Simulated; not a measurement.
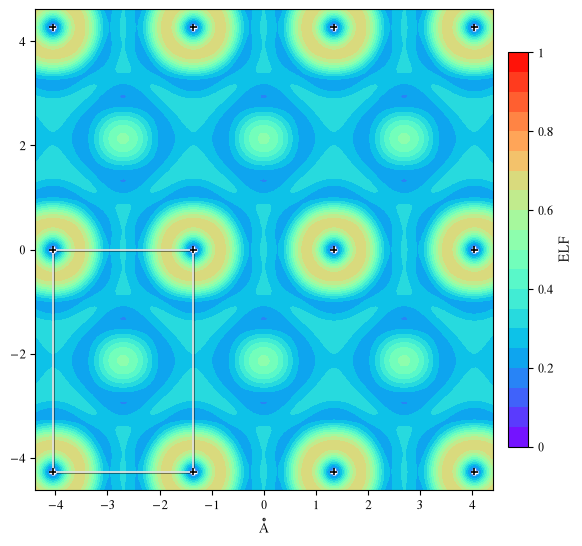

The electron localisation function on a plane through atoms (crosses mark nuclei in the plane).

These are results of an electronic-structure code, DFT PBE+D3(BJ), scalar-relativistic, plane waves, PAW, not measurements.

Candidates:
A. Ru, a = 2.70 Å, b = 2.70 Å, c = 4.27 Å, α = 90.00°, β = 90.00°, γ = 120.00°. Space group P6₃/mmc; computed without spin polarisation.
B. H₂Ru₂₂N (slab), a = 9.34 Å, b = 5.05 Å, c = 26.04 Å, α = 90.00°, β = 90.00°, γ = 117.57°. Relaxed with some atoms held in place (force components of up to 1.6 eV/Å remain on those); computed without spin polarisation.

Q: Which system is this?

A: Candidate A: Ru on the (010) plane of the conventional cell, which holds Ru. Ru–Ru (2.70 Å): the ELF is about 0.30 at the midpoint.

Of two timed runs behind this, the shorter took 15 s of wall time and the longer 12 min, on 2 to 8 threads of Arm Neoverse V1 or Intel Xeon Platinum 8259CL (Skylake/Cascade Lake). Shared hosts; development build.
